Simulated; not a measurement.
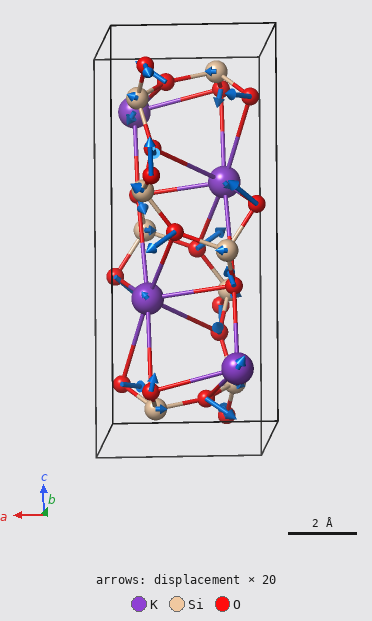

A relaxation of solid K2Si4O9 (set up in P-1). The starting structure is drawn; blue arrows show the displacements, magnified 20 times.

Style: ball-and-stick. Shown: the cell of the calculation, from a free direction.

Theory: DFT, PBE, plane-wave PAW, default files, scalar-relativistic. Settings: plane-wave cutoff 420 eV; k-point mesh 4 × 3 × 2; occupations fermi dirac; smearing width 0.02 eV; no spin polarisation; atoms relaxed in a fixed cell; force threshold 0.02 eV/Å; at most 60 steps.

Which element moves most?

Answer. Oxygen: up to 0.067 Å, against 0.026 Å for silicon.

What happened in the run?

Answer. The largest moves, 0.067 Å, are those of O atoms. By element the largest moves are O 0.067 Å, Si 0.026 Å, K 0.025 Å. The lattice vectors keep their values. Some distances before and after: K–O 3.179 → 3.101 Å, K–O 3.530 → 3.479 Å, K–O 2.950 → 2.905 Å, K–O 2.833 → 2.872 Å. Among the angles between lasting bonds that change: Si–O–Si 141.5° → 137.9°, Si–O–Si 145.3° → 142.2°, Si–O–Si 145.5° → 142.9°. The space group stays P-1 (No. 2). The energy falls by 3.2 meV per atom in 7 accepted moves (8 points after the start). Largest force component: 0.48 eV/Å at the start, 0.018 eV/Å at the end. The line search rejected the trial step at point 3 of the run, counted from 0.

The run behind this (30 atoms in its input) took 5 min of wall time on one thread (processor not recorded). The command was `dft run input.yaml --threads 1 --pin off --max-ram 3072MiB --backend cpu --events-out ev --progress --plain --runs-dir out`. The program was a development build.
